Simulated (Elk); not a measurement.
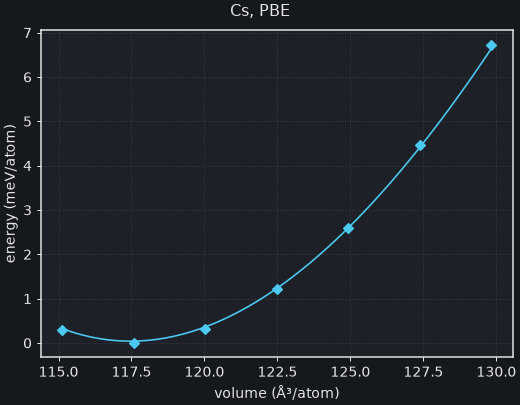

The picture above shows the energy against volume for Cs, space group Im-3m (No. 229).

Cell as given: a = 5.419 Å, b = 5.419 Å, c = 5.419 Å, α = 109.47°, β = 109.47°, γ = 109.47°; 1 atom.

Method: all-electron LAPW DFT, no spin polarisation; energies at scaled volumes of the given cell, shape and fractions fixed, counted from the fit's minimum, third-order Birch-Murnaghan fit (Elk 11.2.3 (patched build)). Level: PBE.

- k mesh: 6×6×6
- occupations: Fermi–Dirac
- smearing width: 0.05 eV
- potentials: APW+lo converged
- program settings: rgkmax 10

Give the values behind the plot as a table.

| volume (Å³/atom) | energy (meV/atom) |
| --- | --- |
| 115.1 | 0.29 |
| 117.6 | 0.01 |
| 120.0 | 0.32 |
| 122.5 | 1.21 |
| 124.9 | 2.60 |
| 127.4 | 4.46 |
| 129.8 | 6.72 |

Cost: the PBE single point behind this took 4.5 min (wall time) on 4 threads of Arm Neoverse V1. Launch command: `OMP_NUM_THREADS=4 elk`. The host was shared with other jobs, which can slow a run.
